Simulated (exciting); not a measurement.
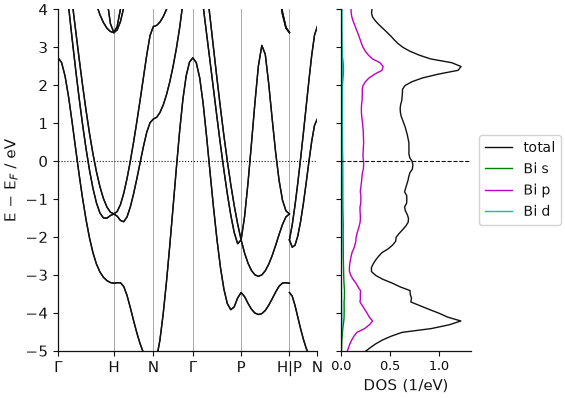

Band structure and density of states. Energies are counted from the Fermi level. The partial curves are projected inside the muffin-tin spheres; the rest of the total lies in parts that aren't drawn and between the spheres.

### Which Bravais lattice do the labels of the path belong to?

A body-centred cubic lattice: the path Γ–H–N–Γ–P–H|P–N runs through the special points of its Brillouin zone.

Calculation on bcc Bi, space group Im-3m, 1 atom in the primitive cell; cubic a = 3.963 Å.

Method: PBE, all-electron LAPW+lo, shipped species files, valence relativity iora*, spin-orbit coupling, no magnetisation, 7×7×7 k mesh, Fermi-Dirac smearing of 0.05 eV (exciting).

### Is there a gap at the Fermi level?

A metal: 6 spinor bands cross the Fermi level along this path (the two partners of a degenerate pair count as two).

### On which lines of the path do bands cross the Fermi level?

Bands cross the Fermi level on every line of the path.

The k mesh is thin for a metal, so its Fermi level is uncertain by some hundredths of an eV. This isn't the form of Bi at room conditions, which is rhombohedral. The k mesh is thin for a density of states, so fine features aren't converged.

The PBE band structure with spin-orbit coupling behind this took 56 s of wall time on one thread of Arm Neoverse V2. Command: `OMP_NUM_THREADS=1 exciting_smp`. The host was shared with other jobs.
